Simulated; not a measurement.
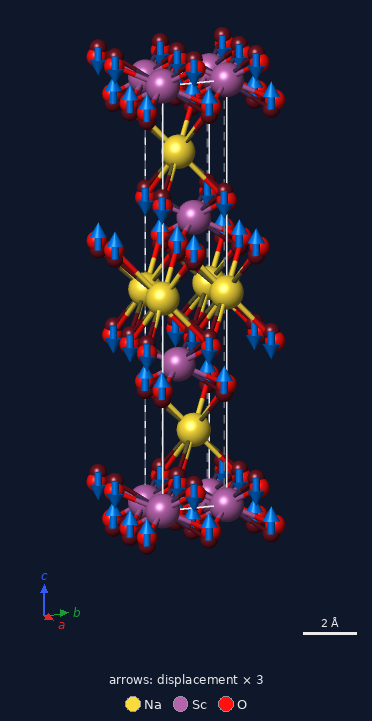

A symmetric starting cell of NaScO$_{2}$, drawn pale, and a changed version of it, drawn solid. The blue arrows show how the atoms are displaced (without the part that the change of the cell carries along), magnified 3 times. Besides, the cell is strained by 0.0 % along c and +3.0 % across it (volume +6.2 %). The picture is a ball-and-stick view of the conventional cell (3 times the calculation's cell), seen slightly off an axis. Lengths and directions refer to the drawn axes.

Theory: DFT PBE, scalar-relativistic, plane waves, PAW. Settings: plane-wave cutoff 420 eV; k-point mesh 9 × 9 × 9; occupations gaussian; smearing width 0.02 eV; no spin polarisation.

**How are the atoms displaced, and what does the calculation give?**

The O atoms are displaced by 0.35 Å relative to the cell. No relaxation follows. The starting cell wasn't computed here and needn't be at equilibrium, so pressure and forces aren't due to the change alone. Some distances before and after: Na–O 2.397 → 2.679 Å, O–Sc 2.165 → 2.049 Å. The space group stays R-3m (No. 166). The pressure is 12.3 GPa (not all of it need come from the change, since the unchanged cell can be under pressure at this level too). The principal stresses (compression positive) are 13.8 GPa along c and 11.6 GPa across it. The largest forces, 4.3 eV/Å, act on 2 O atoms of the calculation's cell. The forces point straight back along the displacements (cosine −1.00).

Cost: the PBE single point behind this (4 atoms in its input) took 6.8 s of wall time on one thread (processor not recorded). The program was a development build.
